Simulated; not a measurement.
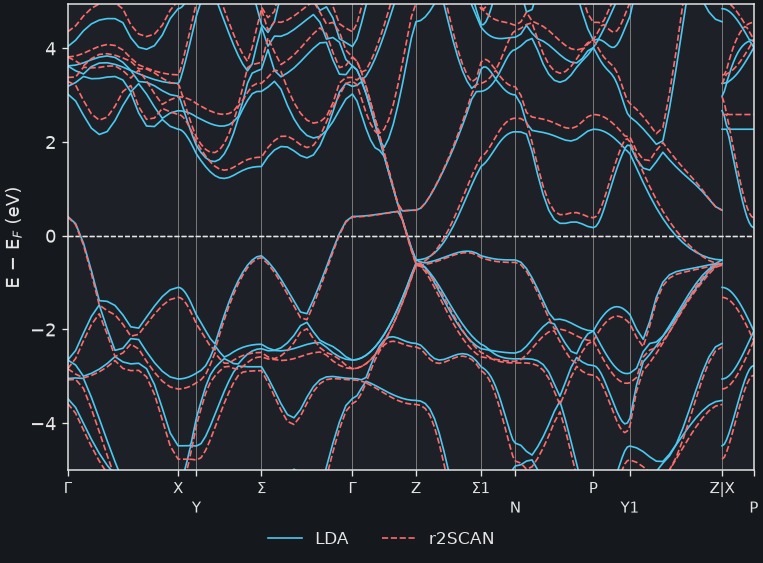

Band structures of MoSi2, space group I4/mmm (No. 139), 3 atoms in the primitive cell (a = 3.200 Å, c = 7.861 Å (tetragonal axes)), by two methods on the same cell. Each is counted from its own Fermi level.

How do the methods compare?

Answer. Both give a metal. Levels within 1 eV of the Fermi level in either run differ by 0.07 eV on average and by 0.21 eV at most (between X and P). Filled levels 1 to 5 eV under it lie 0.18 eV deeper on average in r2SCAN than in LDA.

Settings. LDA: built-in PAW, no spin polarisation, no spin-orbit coupling, 12×12×12 k mesh, 420 eV cutoff, Fermi-Dirac smearing of 0.05 eV. r2SCAN: built-in PAW, no spin polarisation, no spin-orbit coupling, 12×12×12 k mesh, 500 eV cutoff, Fermi-Dirac smearing of 0.05 eV.

In reduced coordinates of the cell that was run, X is (0, 0, 0.5), Y is (−0.083, 0.083, 0.5), Σ is (−0.291, 0.291, 0.291), Z is (0.5, 0.5, −0.5), Σ1 is (0.291, 0.709, −0.291), N is (0, 0.5, 0), P is (0.25, 0.25, 0.25) and Y1 is (0.5, 0.5, −0.083). The cell is at −6 GPa in LDA and −1 GPa in r2SCAN. The PAW data sets were made with another functional.

Wall-clock times with 3 atoms in the input: LDA band structure, 3.3 s on 2 threads of Intel Xeon 6975P-C (Granite Rapids); r2SCAN band structure, 14 s on 2 threads of Arm Neoverse V1. This isn't a like-for-like benchmark. The hosts were shared, so the times are rough. The program was a development build.
